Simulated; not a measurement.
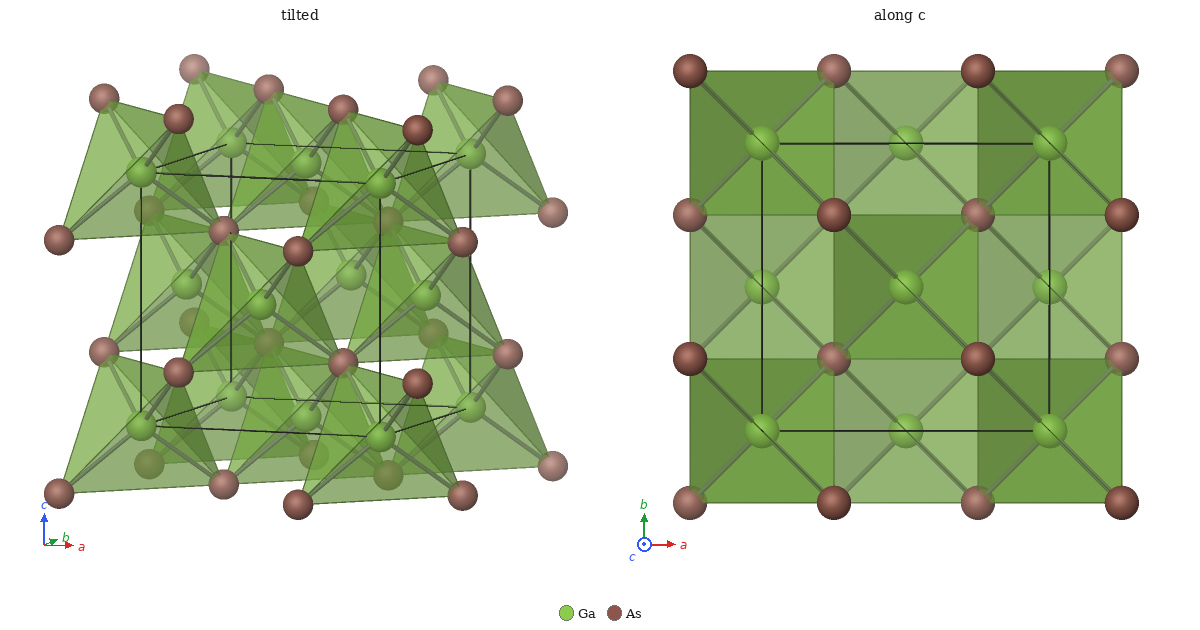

The structure above is drawn in polyhedral style and viewed slightly off an axis and along the c axis. The edges of the conventional unit cell are marked. A few atoms beyond the faces are included. Cell: a = 5.75 Å, b = 5.75 Å, c = 5.75 Å, α = 90.00°, β = 90.00°, γ = 90.00°.

Its origin is a structure as deposited in the Crystallography Open Database. Earlier steps of the study, as a rule a relaxation of our own, may have changed the cell and positions, so they can lie some per cent off the listed ones. A calculation with the program used it as input.

What can be read from this drawing?

Answer. The formula is GaAs. The lattice is face-centred cubic and the space group F-43m (No. 216). The prototype is zinc blende (sphalerite type). One cell contains 4 Ga, 4 As, 8 atoms in all. The polyhedra are GaAs4 tetrahedra; they share corners. The coordination shell of Ga holds four As in a tetrahedral arrangement at about 2.5 Å. Each As atom has four Ga in a tetrahedral arrangement at about 2.5 Å around it.

Run with DFT PBE, scalar-relativistic, plane waves, PAW and these settings: 420 eV cutoff, k-points about 0.16 Å⁻¹ apart, Gaussian smearing of 0.02 eV, no spin polarisation.

What is the electronic character?

Answer. A semiconductor at this level, with a gap of 0.16 eV, direct.

List the Bader charges.

Answer. Ga +0.67 e; As -0.67 e.

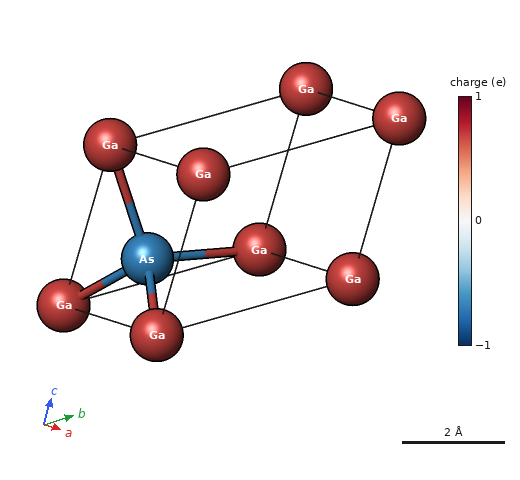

The atoms coloured by those charges. The run's cell of 2 atoms is drawn, so axes and origin can differ from the first picture.

Is this an equilibrium geometry for the method given?

Answer. Yes. All forces vanish to within 0.01 eV/Å. The pressure is 0.0 GPa, close to zero.

Cost: a run of the PBE single point behind this (2 atoms in its input) took 38 s of wall time on one thread of Arm Neoverse V2. Launch command: `dft run input.yaml --threads 1 --pin off --max-ram 2560MiB --backend cpu --events-out ev --progress --plain --runs-dir out`. The host was shared, and the program was a development build.
